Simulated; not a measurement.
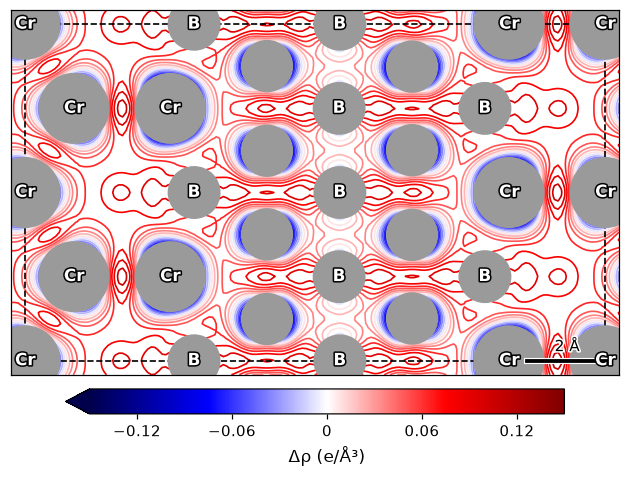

Cr2B. Density of the crystal less the sum of free-atom densities: a map on the (110) plane of the conventional cell, with grey discs over the atomic cores. Cores are masked to 0.9 Å (Cr) and 0.7 Å (B).

Space group Fddd; the calculation finds a residual pressure of about 5 GPa at this fixed cell; computed without spin polarisation. The cell comes from a database of computed structures, not from a measurement.

These are results of an electronic-structure code, DFT PBE, scalar-relativistic, plane waves, PAW, not measurements.

In a PAW calculation such maps are meaningful between the atoms, not at the nuclei.

> Where does charge go when the atoms form this crystal?

B–B (2.10 Å): Δρ is +0.03 e/Å³ at the midpoint. B–Cr (2.18 Å): Δρ is +0.03 e/Å³ at the midpoint (close to a masked core, so read it with care). Cr–Cr (2.40 Å): Δρ is +0.11 e/Å³ at the midpoint, where it peaks: a build-up of bond charge. Over the whole cell, outside the masked cores, the largest gain, 0.11 e/Å³, lies 1.2 Å from a chromium nucleus, and the largest loss lies at the edge of the masked core of Cr. The rearranged charge, half the integral of |Δρ|, is about 0.32 e an atom. Bader charges: Cr +0.50 and B −1.00 e. Among metals such charges hang on how the charge between the atoms is shared out.

Run time: 96 s on 4 threads of Arm Neoverse N1, with other jobs on the host, peak memory 1.2 GiB.
